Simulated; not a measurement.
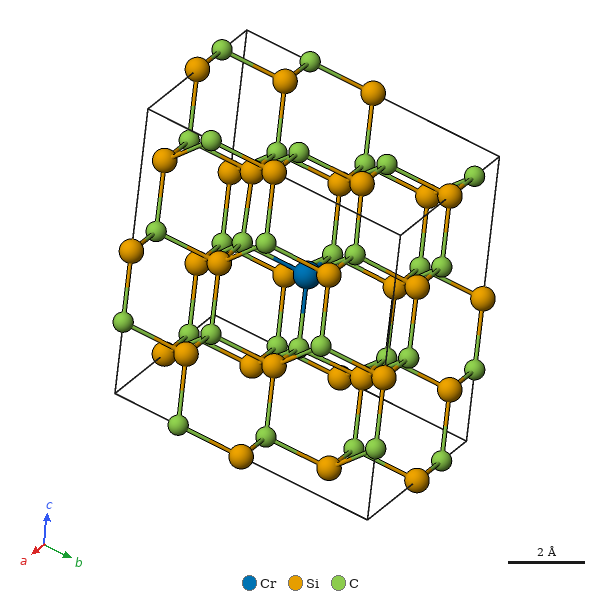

Ball-and-stick representation of a periodic structure, projected from a general direction. The wireframe shows the supercell. The host is SiC, in a cell of 32 sites, and the cell is neutral.

**Name the defect and give its surroundings.**

Chromium on a silicon site (a substitutional impurity). It is bonded to four C in a tetrahedral arrangement at about 1.9 Å.

Computed with DFT PBE, scalar-relativistic, plane waves, PAW. Settings: wavefunction cutoff 420 eV, 2×2×2 k-mesh, Gaussian smearing of 0.01 eV, collinear spins.

**Is the defect magnetic?**

Yes, 2.0 μB in the cell.

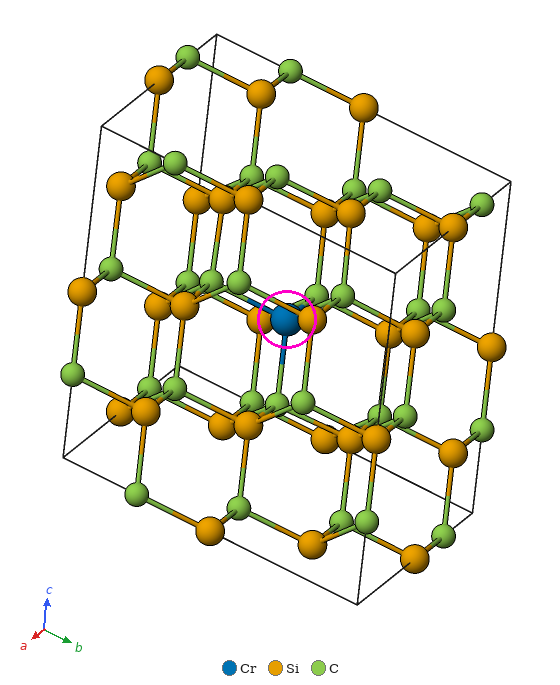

The same cell with a ring at the defect's site.

The atoms were relaxed in the host's cell with the program, DFT PBE, scalar-relativistic, plane waves, PAW.

Time and hardware: the PBE relaxation behind this (32 atoms in its input) took 27 s on 4 threads of Arm Neoverse N1, with a peak memory of 0.98 GiB. The machine was shared, so the time is rough. The program was a development build.
